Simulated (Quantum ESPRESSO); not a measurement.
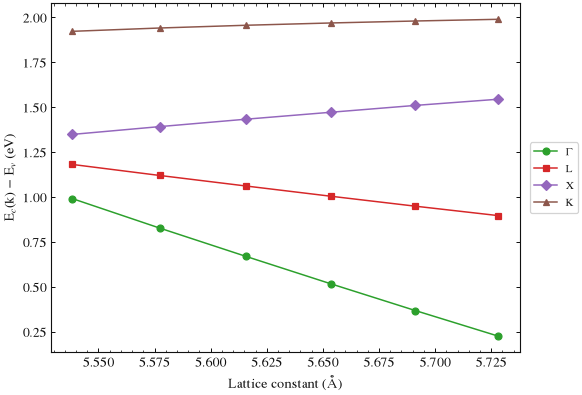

Lowest conduction level at each named k point, counted from the valence-band top at Γ.

System: zincblende GaAs, space group F-43m (No. 216), 2 atoms in the primitive cell. The cell is scaled uniformly. Quantum ESPRESSO 7.5; PBE with D3(BJ) dispersion, PseudoDojo 0.4.1 SR PBE standard, no spin polarisation, no spin-orbit coupling, 8×8×8 k mesh, 1143 eV cutoff.

> How does each level move from a = 5.538 Å to a = 5.728 Å?

Γ falls by 0.76 eV, L falls by 0.28 eV, X rises by 0.19 eV and K rises by 0.07 eV.

> What are the deformation potentials dE/d ln V?

Straight lines against ln V have slopes of −7.6 eV at Γ, −2.8 eV at L, +1.9 eV at X and +0.7 eV at K.

> Which of these conduction levels is lowest, and does that change?

The lowest is the one at Γ, over the whole range, so among these points the gap stays direct.

The values:
```
       cell  Γ (eV)  L (eV)  X (eV)  K (eV)  pressure (GPa)
a = 5.538 Å    0.99    1.18    1.35    1.92             6.3
a = 5.577 Å    0.83    1.12    1.39    1.94             4.4
a = 5.616 Å    0.67    1.06    1.43    1.96             2.7
a = 5.654 Å    0.52    1.00    1.47    1.97             1.1
a = 5.691 Å    0.37    0.95    1.51    1.98            −0.2
a = 5.728 Å    0.23    0.90    1.54    1.99            −1.5
```

Spin-orbit coupling is left out, which matters for As. LDA, GGA and most meta-GGA functionals understate gaps.

Timing: 6 timed runs behind this (PBE+D3(BJ) single point; inputs of 2 atoms) needed 31 to 33 s of wall time each (median 32 s), on one thread of Arm Neoverse V2. Launch command: `OMP_NUM_THREADS=1 pw.x -in pw.in > pw.out`. The hosts were shared, so the times are rough.
